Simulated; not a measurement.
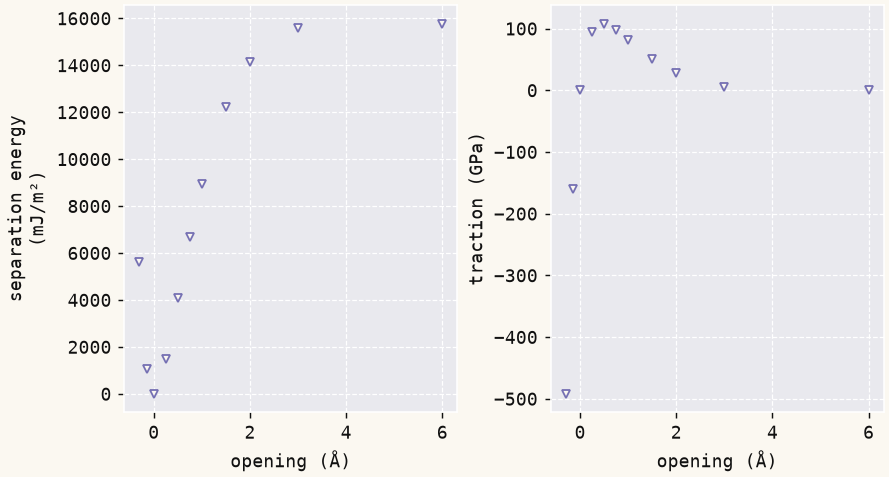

The picture above shows the separation energy and traction against opening for C, space group P6_3/mmc (No. 194).

Starting cell:
```yaml
crystal:
  lattice:
    - [-2.50984, 0.00000, 0.00000]
    - [-1.25492, -2.17358, 0.00000]
    - [0.00000, 0.00000, 16.56065]
  atoms:
    - { symbol: C, position: [0.00000, 0.00000, 0.67147] }
    - { symbol: C, position: [0.00000, 0.00000, 0.17147] }
    - { symbol: C, position: [0.00000, 0.00000, 0.92147] }
    - { symbol: C, position: [0.00000, 0.00000, 0.42147] }
    - { symbol: C, position: [0.00000, 0.00000, 0.82853] }
    - { symbol: C, position: [0.00000, 0.00000, 0.32853] }
    - { symbol: C, position: [0.00000, 0.00000, 0.07853] }
    - { symbol: C, position: [0.00000, 0.00000, 0.57853] }
    - { symbol: C, position: [0.33333, 0.33333, 0.70275] }
    - { symbol: C, position: [0.33333, 0.33333, 0.20275] }
    - { symbol: C, position: [0.66667, 0.66667, 0.95275] }
    - { symbol: C, position: [0.66667, 0.66667, 0.45275] }
    - { symbol: C, position: [0.33333, 0.33333, 0.79725] }
    - { symbol: C, position: [0.33333, 0.33333, 0.29725] }
    - { symbol: C, position: [0.66667, 0.66667, 0.04725] }
    - { symbol: C, position: [0.66667, 0.66667, 0.54725] }
```

Method: rigid opening of a crystal across a plane by lengthening cell vector c along the normal, one cut a cell, unrelaxed, by plane-wave density functional theory with PAW datasets, free energies less that of the undisturbed cell; scalar-relativistic. Level: r2SCAN, no spin polarisation.

```csv
setting,value
wave cutoff,500 eV
k mesh,10×10×2
occupations,Gaussian
smearing width,0.05 eV
k shift,"(0, 0, 0) (mesh steps)"
start,relaxed
height of the cut,0 (fraction of cell vector c)
```

Question: What work of separation does the curve reach?

Answer: The energy levels off at about 15800 mJ/m², the work of separating the two rigid halves, or 7890 mJ/m² for each new face on average.

Question: Is the given structure stable along this path?

Answer: Yes: the energy rises on both sides of the starting structure, which is therefore a minimum along this path.

Note: gap closes along the scan on a mesh chosen for the insulator.

The computed values:

| opening (Å) | separation energy (mJ/m²) | traction (GPa) |
| --- | --- | --- |
| −0.30 | 5631.5 | −492 |
| −0.15 | 1045.0 | −159 |
| 0.00 | 0.0 | 0 |
| 0.25 | 1465.0 | 95 |
| 0.50 | 4084.9 | 108 |
| 0.75 | 6686.1 | 98 |
| 1.00 | 8938.7 | 82 |
| 1.50 | 12215.0 | 50 |
| 2.00 | 14138.5 | 28 |
| 3.00 | 15606.2 | 5 |
| 6.00 | 15779.7 | 0 |

Run times: 11 of the runs behind this (r2SCAN single point; inputs of 16 atoms) took 4.5 to 21 s of wall time each (median 11 s), on 2 threads of virtual AMD Turin (Zen 5). Launch command: `dft run input.yaml --threads 2 --pin off --max-ram 5120MiB --backend cpu --events-out ev --progress --plain --runs-dir out`. The hosts were shared, so the times are rough. The program was a development build.
